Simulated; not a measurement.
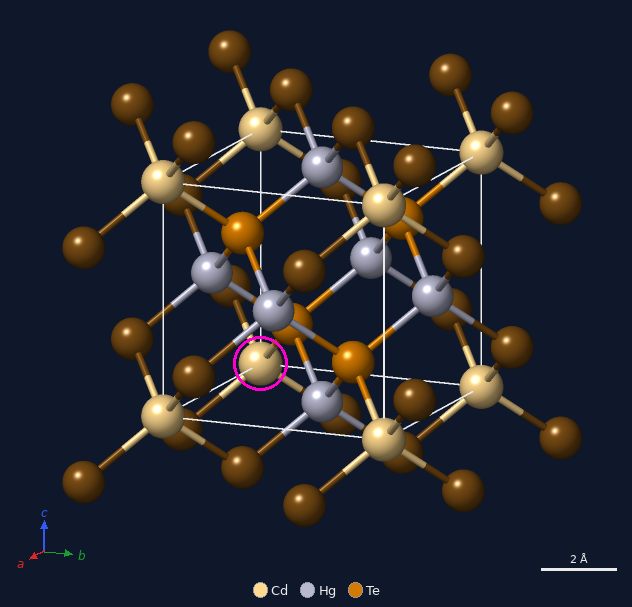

Ball-and-stick representation of a periodic structure, projected slightly off an axis. Atoms at the boundary of the conventional unit cell (the box) are drawn once for each face, edge or corner they touch. Periodic images bonded to atoms of the box are shown as well, in fainter colours.

Size of the cell: a = 6.505 Å, b = 6.505 Å, c = 6.505 Å, α = 90.00°, β = 90.00°, γ = 90.00°.

Q: Formula?

A: CdHg₃Te₄. The cell holds 1 Cd, 3 Hg, 4 Te, counting shared atoms by their share.

Q: Look at the ringed atom: what is it and what does it bond to?

A: It is the only cadmium atom in the cell, bonded to four Te in a tetrahedral arrangement at about 2.8 Å.

Q: Determine the space group.

A: P-43m (No. 215), with Cd on 1a, Hg on 3c and Te on 4e.

Q: What does the coordination shell of Hg look like?

A: Four Te in a tetrahedral arrangement at about 2.8 Å.

Q: Is the bonded network molecular, chain-like, layered or three-dimensional?

A: The bonds build a three-dimensional framework.

The model was built from a structure listed in the Materials Project. The final geometry of a relaxation with DFT PBEsol, scalar-relativistic, plane waves, PAW is shown.

The PBEsol cell relaxation behind this (8 atoms in its input) took 1.7 min of wall time on one thread of Intel Xeon 6975P-C (Granite Rapids), with a peak memory of 0.79 GiB. Launch command: `dft run input.yaml --threads 1 --pin off --max-ram 2560MiB --backend cpu --events-out ev --progress --plain --runs-dir out`. The host was shared, and the program was a development build.
